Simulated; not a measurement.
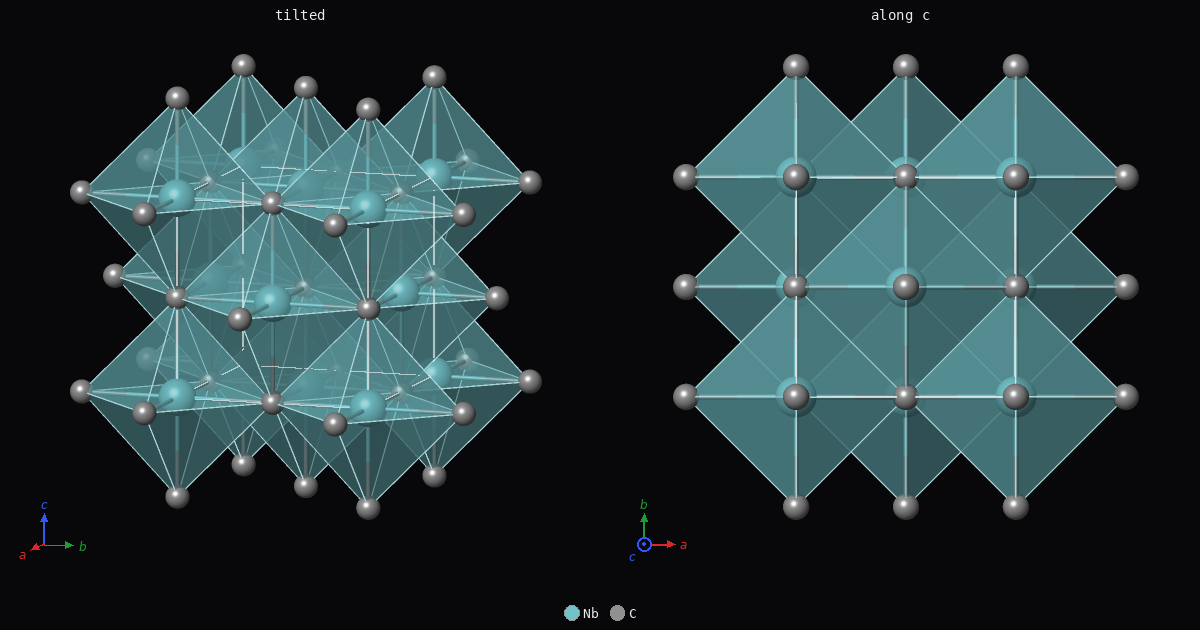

Polyhedral representation of a periodic structure, projected slightly off an axis and along the c axis. The lines enclose the conventional unit cell; boundary atoms appear with their images. Some neighbours outside the box are added. Cell: a = 4.48 Å, b = 4.48 Å, c = 4.48 Å, α = 90.00°, β = 90.00°, γ = 90.00°.

The structure comes from a structure as deposited in the Crystallography Open Database. Earlier steps of the study may have refined or changed the cell and positions. It was run through an electronic-structure code as a DFT input.

> Explain the picture.

The compound is NbC. The structure has Fm-3m (No. 225) symmetry and a face-centred cubic lattice. The structure is of the kind named rock salt (NaCl type). It has 8 atoms to the cell (4 Nb, 4 C). The polyhedra are NbC6 octahedra; they share corners and edges. The Nb atoms are each bonded to six C in an octahedral arrangement at about 2.2 Å. Each C has six Nb in an octahedral arrangement at about 2.2 Å. Some metal-metal contacts may not be counted.

Theory: DFT r2SCAN, scalar-relativistic, plane waves, PAW. Numerical settings: a 500 eV plane-wave basis, k-points about 0.15 Å⁻¹ apart, Gaussian smearing of 0.1 eV, no spin polarisation.

> Predict the gap.

No gap: in this calculation bands cross the Fermi level.

> What net charge does each kind of atom have (Bader)?

Nb +1.85 e; C -1.85 e.

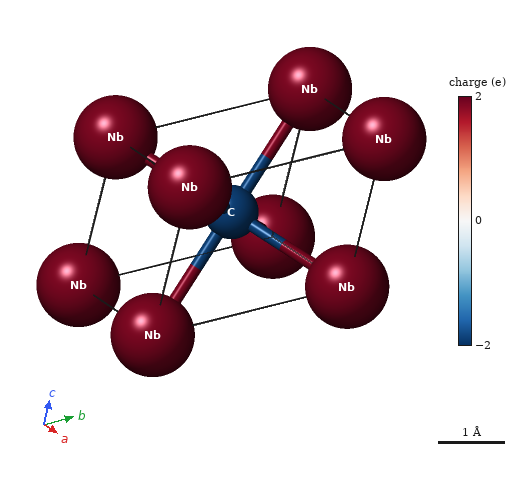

The atoms coloured by those charges. The run's cell of 2 atoms is drawn, so axes and origin can differ from the first picture.

> Does this geometry sit at a stationary point of the energy?

Yes. All forces vanish to within 0.01 eV/Å. The pressure is 0.0 GPa, close to zero.

Timing: the r2SCAN single point behind this (2 atoms in its input) took 20 s (wall time) on one thread of Intel Xeon Platinum 8488C (Sapphire Rapids), with a peak memory of 0.48 GiB. Command: `dft run input.yaml --threads 1 --pin off --max-ram 2560MiB --backend cpu --events-out ev --progress --plain --runs-dir out`. The host was shared, and the program was a development build.
